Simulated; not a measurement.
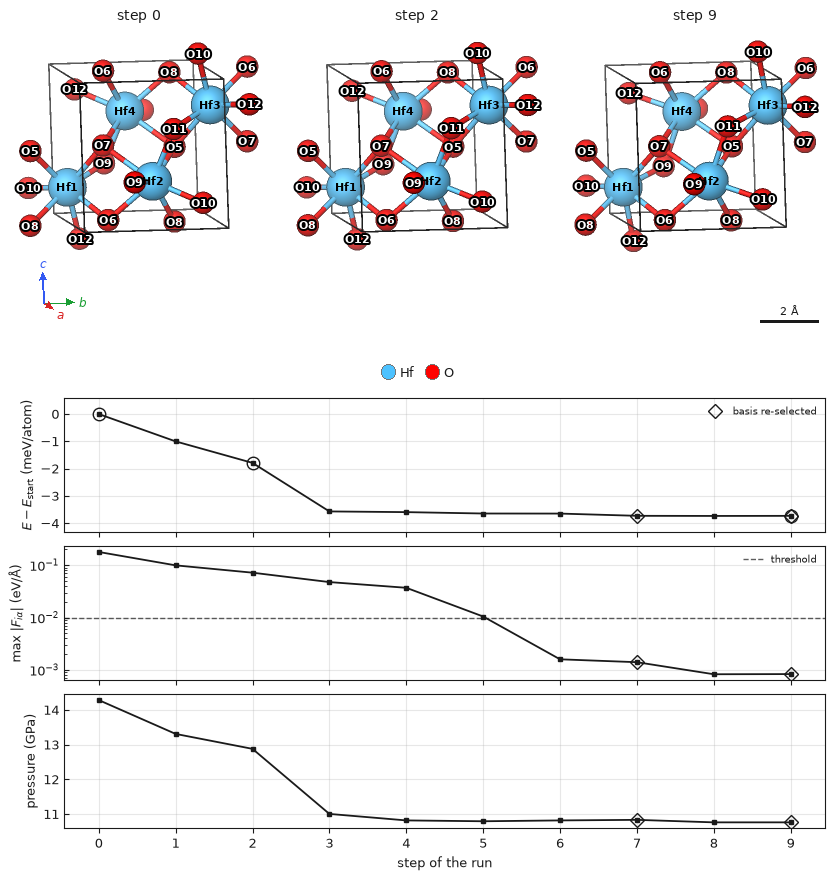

Frames of a relaxation of solid HfO2 (set up in P2_1/c), marked on the history of the run. Style: ball-and-stick. Shown: the cell of the calculation, slightly off an axis.

Case: volume × 0.94, shape and atoms relaxed.

The calculation used an electronic-structure code, DFT PBE, scalar-relativistic, plane waves, PAW.

Input
```yaml
crystal:
  lattice:
    - [5.0442001929, 0.0, 0.0022950855]
    - [0.0, 5.1441640065, 0.0]
    - [-0.8439272281, 0.0, 5.1409375161]
  atoms:
    - { symbol: Hf, position: [0.2770291568, 0.0418942858, 0.2082958664] }
    - { symbol: Hf, position: [0.7229708432, 0.5418942858, 0.2917041336] }
    - { symbol: Hf, position: [0.7229708432, 0.9581057142, 0.7917041336] }
    - { symbol: Hf, position: [0.2770291568, 0.4581057142, 0.7082958664] }
    - { symbol: O, position: [0.4456968012, 0.7589769775, 0.4812322962] }
    - { symbol: O, position: [0.5543031988, 0.2589769775, 0.0187677038] }
    - { symbol: O, position: [0.5543031988, 0.2410230225, 0.5187677038] }
    - { symbol: O, position: [0.4456968012, 0.7410230225, 0.9812322962] }
    - { symbol: O, position: [0.0747898391, 0.3435642078, 0.3351706397] }
    - { symbol: O, position: [0.9252101609, 0.8435642078, 0.1648293603] }
    - { symbol: O, position: [0.9252101609, 0.6564357922, 0.6648293603] }
    - { symbol: O, position: [0.0747898391, 0.1564357922, 0.8351706397] }
basis:
  ecutwfc: 420
kpoints:
  mp_grid: { grid: [6, 6, 6] }
hamiltonian:
  xc: pbe
scf:
  occupations: { method: gaussian, width: 0.02 }
output:
  forces: true
  stress: true
  eigenvalues: true
relax:
  adjacent_minimum: "off"
  f_tol: 0.01
  max_steps: 30
  cell: { stress_tol: 0.1, fix: [volume] }
```

Command:
```bash
dft run input.yaml --threads 4 --pin off --max-ram 10240MiB --backend cpu --events-out ev --progress --plain --runs-dir out
```

**What happens along the run?**

The largest moves relative to the cell, 0.14 Å, are those of O9, O10, O11 and O12. O9 goes along [1 2 −2]. By element the largest moves are O 0.14 Å, Hf 0.01 Å. The drawn cell changes at constant volume: a 5.044 → 5.029 Å (−0.3 %), b 5.144 → 5.199 Å (+1.1 %), c 5.210 → 5.159 Å (−1.0 %), β 99.3° → 98.5°. Among the contacts that change: Hf1–O12 2.127 → 2.162 Å, Hf1–Hf3 3.396 → 3.363 Å, Hf1–O9 2.026 → 2.051 Å, Hf1–O6 2.150 → 2.173 Å. Bond angles that change, for instance: Hf1–O12–Hf4 108.5° → 106.5°. The space group stays P2_1/c (No. 14). The energy falls by 3.7 meV per atom in 7 accepted moves (9 points after the start). Largest force component: 0.18 eV/Å at the start, 0.00083 eV/Å at the end. Pressure: 14.28 GPa at the start and 10.76 GPa at the end. The SCF was repeated twice at an unchanged geometry on a basis and grid sized afresh for the cell, which shifted the energy by 0.1 meV per atom at most. Cost: 2.4 min on 4 threads of Oxide Virtual Turin-like Processor (Zen 5), on a shared host, peak memory 1.1 GiB. Energy changes below include the shifts from bases selected anew. From step 0 to 2: O atoms move most (0.04 Å), energy −1.8 meV per atom. From step 2 to 9: O atoms move most (0.10 Å), energy −1.9 meV per atom.
